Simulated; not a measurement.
A series of calculations on TaN

Part 1: Vibrations

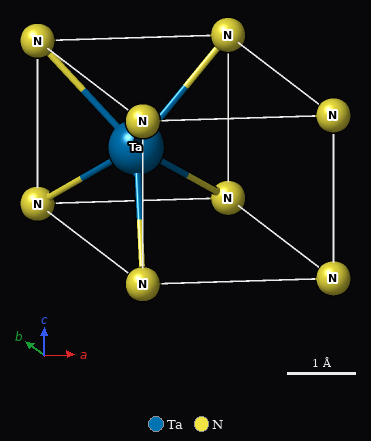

Lattice vibrations of crystalline TaN relaxed at 50 GPa, at the zone centre. The picture is a ball-and-stick view of the cell of the calculation, seen from a free direction.

All numbers below come from an electronic-structure code, DFT PBE, scalar-relativistic, plane waves, PAW. Settings: plane-wave cutoff 420 eV; k-point mesh 18 × 18 × 14; occupations fermi dirac; smearing width 0.15 eV; target pressure 50 GPa; no spin polarisation.

The frequencies depend somewhat on the k-mesh and the smearing.

### List the optical modes.

The calculation's cell holds 2 atoms, so there are 3 optical modes, in 2 levels. The optical modes span E′ + A₂″. No level is unstable.

```json
{"level": "1", "symmetry": "E′", "frequency (cm⁻¹)": "615", "activity": "infrared- and Raman-active"}
{"level": "2", "symmetry": "A₂″", "frequency (cm⁻¹)": "675", "activity": "infrared-active"}
```

In this calculation the crystal has no gap, so free carriers would screen its infrared response.

The modes drawn as arrows (one member of each degenerate set):

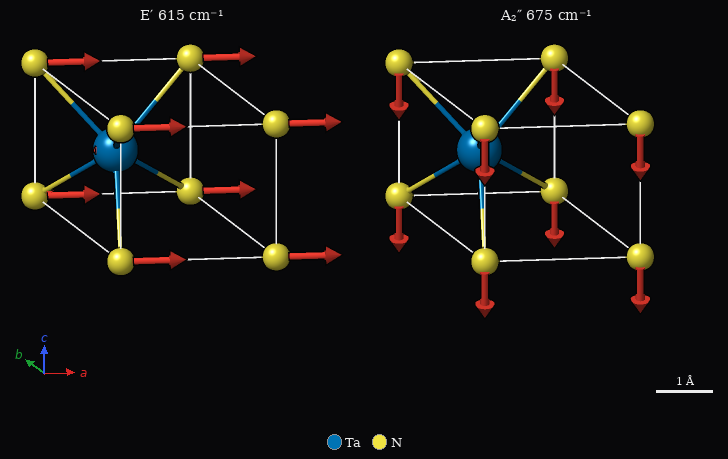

Part 2: Vibrations

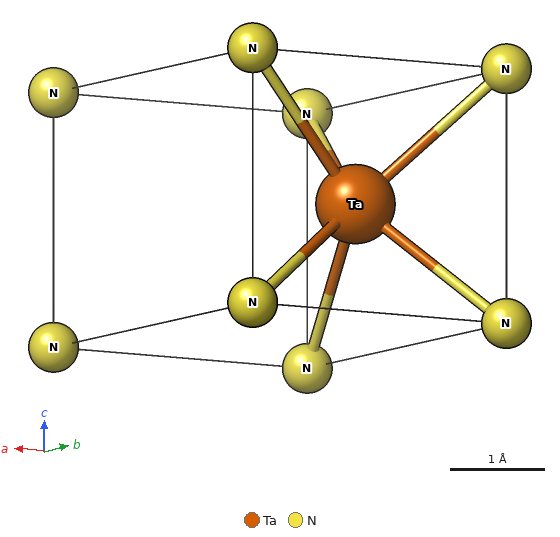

Lattice vibrations of crystalline TaN relaxed at 25 GPa, space group P-6m2 (No. 187), at the zone centre. Style: ball-and-stick. Shown: the cell of the calculation, from a free direction.

Level of theory: DFT PBEsol, scalar-relativistic, plane waves, PAW. Settings: plane-wave cutoff 420 eV; k-point mesh 18 × 18 × 14; occupations fermi dirac; smearing width 0.15 eV; target pressure 25 GPa; no spin polarisation.

The frequencies depend somewhat on the k-mesh and the smearing.

> Give the spectrum at this point.

The calculation's cell holds 2 atoms, so there are 3 optical modes, in 2 levels. The optical modes span E′ + A₂″. No level is unstable.

| level | symmetry | frequency (cm⁻¹) | activity |
| --- | --- | --- | --- |
| 1 | E′ | 586 | infrared- and Raman-active |
| 2 | A₂″ | 632 | infrared-active |

In this calculation the crystal has no gap, so free carriers would screen its infrared response.

The modes drawn as arrows (one member of each degenerate set):

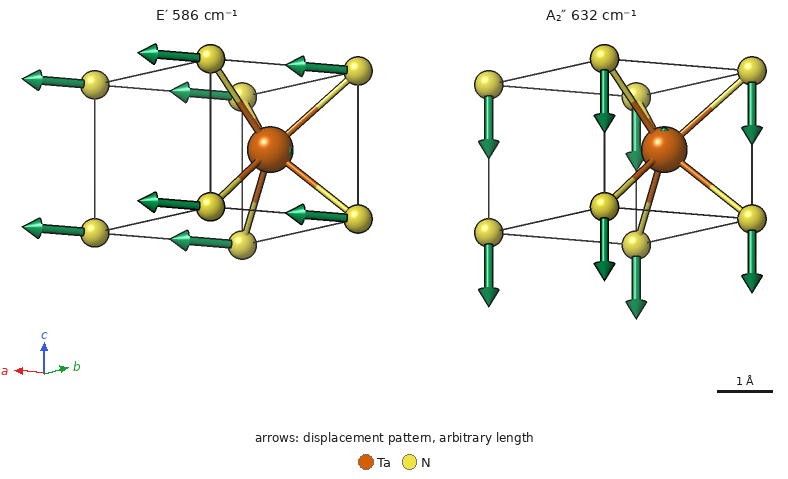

Part 3: One mode

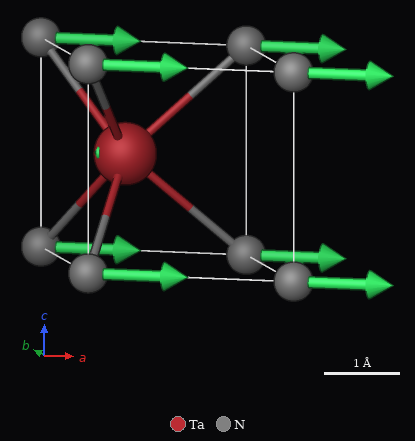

One vibrational mode of solid TaN relaxed at 2 GPa at the zone centre. The green arrows give the relative displacements of the atoms. The picture is a ball-and-stick view of the cell of the calculation, seen slightly off an axis.

All numbers below come from DFT LDA, scalar-relativistic, plane waves, PAW.

The input:
```yaml
crystal:
  lattice:
    - [2.9015302526, 0.0, 0.0]
    - [-1.4507651263, 2.5127989086, 0.0]
    - [0.0, 0.0, 2.8465844771]
  atoms:
    - { symbol: Ta, position: [0.3333333333, 0.6666666667, 0.5] }
    - { symbol: "N", position: [0.0, 0.0, 0.0] }
basis:
  ecutwfc: 420
kpoints:
  mp_grid: { grid: [18, 18, 14] }
hamiltonian:
  xc: lda
scf:
  occupations: { method: fermi_dirac, width: 0.15 }
output:
  eigenvalues: true
phonons:
  method: dfpt
  eigenvectors: true
```

Launched with:
```bash
dft run input.yaml --threads 1 --pin off --max-ram 3072MiB --backend cpu --events-out ev --progress --plain --runs-dir out
```

The frequencies depend somewhat on the k-mesh and the smearing.

> What mode is this, and where does it lie in the spectrum?

This is the E′ mode (doubly degenerate; one member of the set is drawn) at 546 cm⁻¹, the lowest optical level, infrared- and Raman-active by symmetry. The N sublattice moves against the Ta sublattice, along a; the kinetic energy is shared as N 93 %, Ta 7 %. In this calculation the crystal has no gap, so free carriers would screen its infrared response.

Wall time of the runs: LDA phonon run, 3.1 min; PBEsol phonon run, 3.7 min; PBE phonon run, 3.9 min. They ran on one thread of Intel Xeon at 2.5 GHz (Skylake/Cascade Lake). The times give a sense of scale, and aren't a controlled comparison. The hosts were shared, so the times are rough. The program was a development build.
